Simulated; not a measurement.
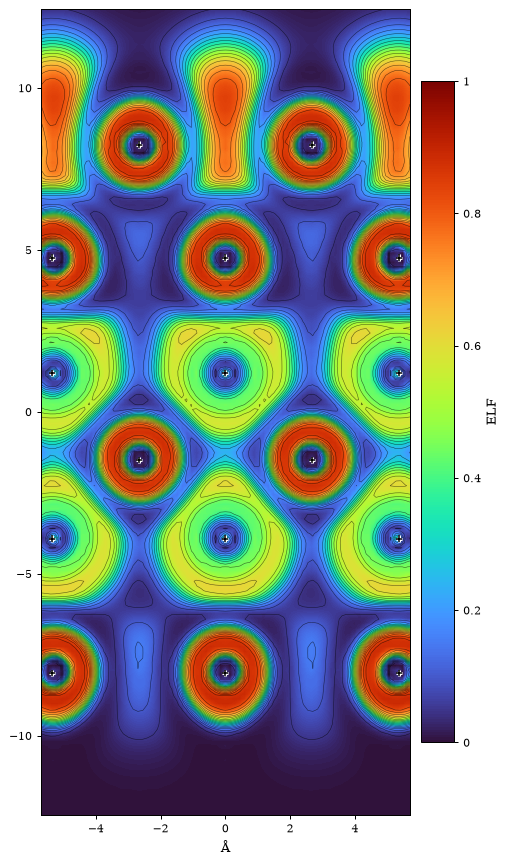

The ELF on a plane through atoms (crosses mark nuclei in the plane).

The calculation used an electronic-structure code, DFT PBE, scalar-relativistic, plane waves, PAW.

Candidates:
A. Ba$_{2}$Bi (slab), a = 5.35 Å, b = 5.35 Å, c = 31.70 Å, α = 90.00°, β = 90.00°, γ = 90.00°. 
B. LiPb, a = 3.58 Å, b = 3.58 Å, c = 3.58 Å, α = 90.01°, β = 90.01°, γ = 89.99°. Space group Pm-3m; computed without spin polarisation.
C. YbS, a = 5.58 Å, b = 5.58 Å, c = 5.58 Å, α = 90.00°, β = 90.00°, γ = 90.00°. Space group Fm-3m; a generated structure, not necessarily the stable one; built by placing these elements on a known structure type; computed without spin polarisation; no Hubbard U on the f states and no spin–orbit coupling.

Which candidate gave the map?

Answer. Candidate A: Ba$_{2}$Bi on the (010) plane of the calculation cell, a cut from vacuum to vacuum, which holds Ba and Bi. Ba–Bi (3.56 Å): the ELF peaks at about 0.55 in the valence shell of Bi, 1.4 Å from its nucleus, and drops to about 0.15 between the two atoms; no localised pair shows between them. Ba–Bi (3.62 Å): the ELF peaks at about 0.55 in the valence shell of Bi, 1.4 Å from its nucleus, and drops to about 0.15 between the two atoms (no shared electron pair shows on this line).

Wall time of the runs: PBE cell relaxation (2 runs, 2 atoms), 13 to 16 s each on 2 threads; PBE relaxation (12 atoms), 3.9 min on 4 threads. They ran on Arm Neoverse V1. The times give a sense of scale, and aren't a controlled comparison. The hosts were shared, and the program was a development build.
